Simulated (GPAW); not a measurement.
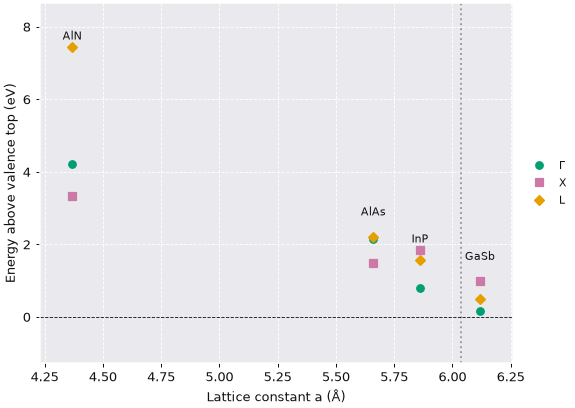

Lowest conduction level at each named k point, counted from the valence-band top at Γ, for five zincblende crystals against the lattice constant, each in its database cell. A negative value at Γ means that the s-like level, then filled, lies under the p-like triplet: the bands are inverted and there is no gap. All by GPAW with revPBE, without spin-orbit coupling, no moments; potentials: the program's PAW data sets (release 1.2.1) made for this functional.

| compound | a (Å) | k mesh | Γ (eV) | X (eV) | L (eV) |
| --- | --- | --- | --- | --- | --- |
| AlN | 4.368 | 10×10×10 | 4.21 | 3.33 | 7.44 |
| AlAs | 5.661 | 8×8×8 | 2.16 | 1.48 | 2.22 |
| InP | 5.861 | 8×8×8 | 0.81 | 1.85 | 1.58 |
| GaSb | 6.118 | 8×8×8 | 0.16 | 0.99 | 0.50 |

InAs (a = 6.036 Å, dotted line) is left out. Estimate its value at Γ.

Answer. A straight line through the other values at Γ gives 0.65 eV. The run gives −0.07 eV at Γ, 1.62 eV at X and 1.05 eV at L, so the line misses by 0.72 eV: a straight line in the lattice constant doesn't capture this level.

With the valence top at Γ, which of these have their lowest conduction level there too?

Answer. InP and GaSb (direct among these points); AlN has it at X and AlAs has it at X. InAs is inverted, with no gap.

Spin-orbit coupling is left out, which matters for Sb, In and As. LDA, GGA and most meta-GGA functionals understate gaps. The usual form of AlN is wurtzite. Measured InAs has a positive gap at its own volume; this functional understates it. The cells aren't all at rest for this functional, so they lie at different pressures.

Time and hardware: 5 timed runs behind this (inputs of 2 atoms) needed 16 to 58 s of wall time each (median 34 s), on one thread of Arm Neoverse V1 or Arm Neoverse V2. The hosts were shared, so the times are rough.
